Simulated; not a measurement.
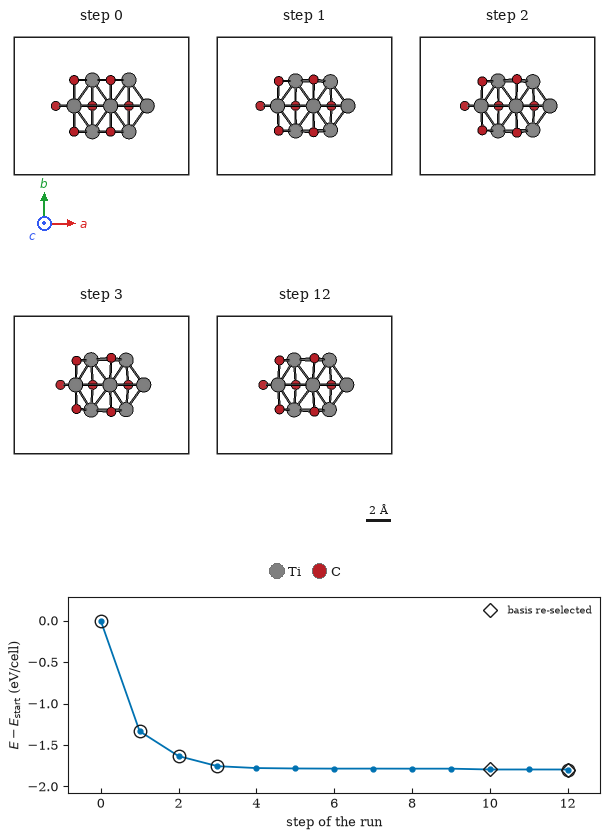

Frames of a relaxation of a wire of composition TiC, marked on the history of the run. Style: ball-and-stick. Shown: the 3 repeat of the cell, with the vacuum cut short, along the c axis.

Case: wire along [1 1 0], 14 atoms a period.

Method: DFT PBE, scalar-relativistic, plane waves, PAW.

Input
```yaml
crystal:
  lattice:
    - [16.7, 0.0, 0.0]
    - [0.0, 13.6, 0.0]
    - [0.0, 0.0, 3.0637674453]
  atoms:
    - { symbol: Ti, position: [0.5458647821, 0.5, 0.0] }
    - { symbol: C, position: [0.2706760894, 0.5, 0.5] }
    - { symbol: C, position: [0.6375943463, 0.5, 0.5] }
    - { symbol: Ti, position: [0.4541352179, 0.6592949071, 0.5] }
    - { symbol: Ti, position: [0.4541352179, 0.3407050929, 0.5] }
    - { symbol: C, position: [0.3624056537, 0.6592949071, 0.0] }
    - { symbol: C, position: [0.3624056537, 0.3407050929, 0.0] }
    - { symbol: Ti, position: [0.6375943463, 0.6592949071, 0.5] }
    - { symbol: Ti, position: [0.6375943463, 0.3407050929, 0.5] }
    - { symbol: C, position: [0.5458647821, 0.6592949071, 0.0] }
    - { symbol: C, position: [0.5458647821, 0.3407050929, 0.0] }
    - { symbol: Ti, position: [0.3624056537, 0.5, 0.0] }
    - { symbol: Ti, position: [0.7293239106, 0.5, 0.0] }
    - { symbol: C, position: [0.4541352179, 0.5, 0.5] }
basis:
  ecutwfc: 420
kpoints:
  mp_grid: { grid: [1, 1, 18] }
hamiltonian:
  xc: pbe
scf:
  occupations: { method: gaussian, width: 0.05 }
output:
  forces: true
  stress: true
  eigenvalues: true
  populations: true
  write_density: true
  write_potential: true
  elf: true
  volumetric_format: npy
relax:
  adjacent_minimum: "off"
  f_tol: 0.02
  max_steps: 45
  cell: { fix: [a, b, alpha, beta, gamma], stress_tol: 0.03 }
```

Launched with:
```bash
dft run input.yaml --threads 4 --pin off --max-ram 11264MiB --backend cpu --events-out ev --progress --plain --runs-dir out
```

> Describe the path.

After 10 accepted moves (12 points after the start) the energy has fallen by 1.795 eV per cell of the calculation. Largest force component: 2 eV/Å at the start, 0.0092 eV/Å at the end. At 2 points the geometry stayed and the basis and grid were re-selected for the new cell (energy shift of 10.0 meV per cell of the calculation at most each time). The atom that moves furthest relative to the centre of the atoms is C2 (0.38 Å). Largest moves by element: C 0.38 Å, Ti 0.29 Å. Along the periodic axis the drawn cell goes c 9.191 → 9.483 Å (+3.2 %). Near-neighbour distances that change, for instance: Ti1–Ti13 3.064 → 2.845 Å, Ti4–C6 2.166 → 1.998 Å, Ti4–C10 2.166 → 2.331 Å, Ti1–Ti12 3.064 → 2.902 Å. Bond angles that change, for instance: Ti4–C6–Ti4 90.0° → 104.6°, Ti8–C10–Ti8 90.0° → 103.1°, Ti4–C10–Ti8 180.0° → 167.4°. The run took 5.3 min on 4 threads of Arm Neoverse V1, on a shared host, peak memory 1.5 GiB. Energy changes below include the shifts from bases selected anew. From step 0 to 1: Ti atoms move most (0.19 Å), energy −1.334 eV per cell of the calculation. From step 1 to 2: C2 moves most (0.12 Å), energy −0.299 eV per cell of the calculation. From step 2 to 3: C2 moves most (0.15 Å), energy −0.121 eV per cell of the calculation. From step 3 to 12: Ti12 moves most (0.04 Å), energy −40.2 meV per cell of the calculation.

Limits of the set-up: the k-point mesh may be coarse for a cell with partly filled bands.
